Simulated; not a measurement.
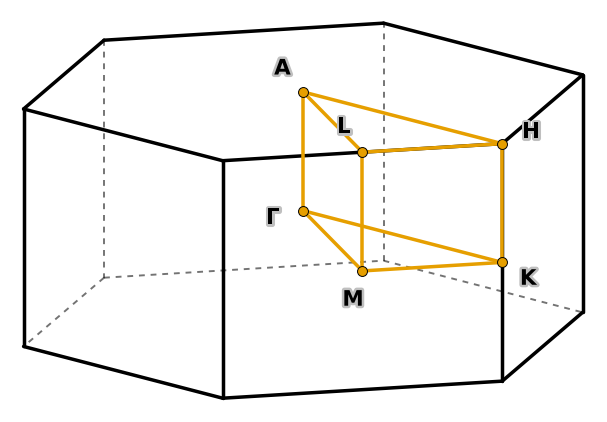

Crystal: ThSb, the end point of a relaxation at fixed volume with DFT PBEsol, scalar-relativistic, plane waves, PAW; the starting structure was generated, so it need not be a known form of this composition. The figure shows the first Brillouin zone with its special points and a band path. All values are computed from the atomic coordinates in the standard setting (tolerance 0.002 Å).

Labels and path follow the convention of Hinuma et al. (2017), as computed by seekpath.

### Name the Bravais lattice of the crystal.

A primitive hexagonal lattice (hP; extended symbol hP2). The zone is a hexagonal prism in its combinatorial type: 8 faces (6 with 4 edges, 2 with 6 edges), 18 edges, 12 vertices.

### Write the standard path through the labelled points.

Γ–M–K–Γ–A–L–H–A | L–M | H–K

Time and hardware: the PBEsol fixed-volume relaxation behind this (4 atoms in its input) took 11 s of wall time on 4 threads (processor not recorded). The program was a development build.
